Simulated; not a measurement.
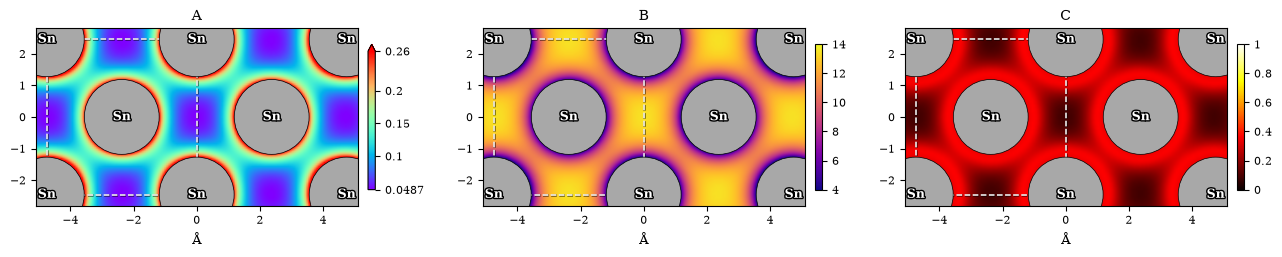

Sn: 3 fields on the (110) plane of the conventional cell, with unlabelled colour scales. Grey discs cover the atomic cores.

Space group I4/mmm (the run itself found Immm); a cell that goes back to a database of computed crystals (as listed there, or changed since), not necessarily the ambient phase.

The calculation used an electronic-structure code, Kohn-Sham DFT of a periodic cell, revPBE, built-in PAW.

> Which field does each panel show? The fields are: electron localisation function, electrostatic potential energy of an electron and valence pseudo-density.

Panel A: valence pseudo-density. Panel B: electrostatic potential energy of an electron (low next to the atoms, rising into the space between them). Panel C: electron localisation function. From the grid: Sn–Sn (3.42 Å): ρ at the midpoint is about 0.13 e/Å³; the ELF is about 0.30 at the midpoint.

Timing: the revPBE cell relaxation behind this took 11 s of wall time on 2 threads of Arm Neoverse V1, with a peak memory of 0.37 GiB. The host was shared, and the program was a development build.
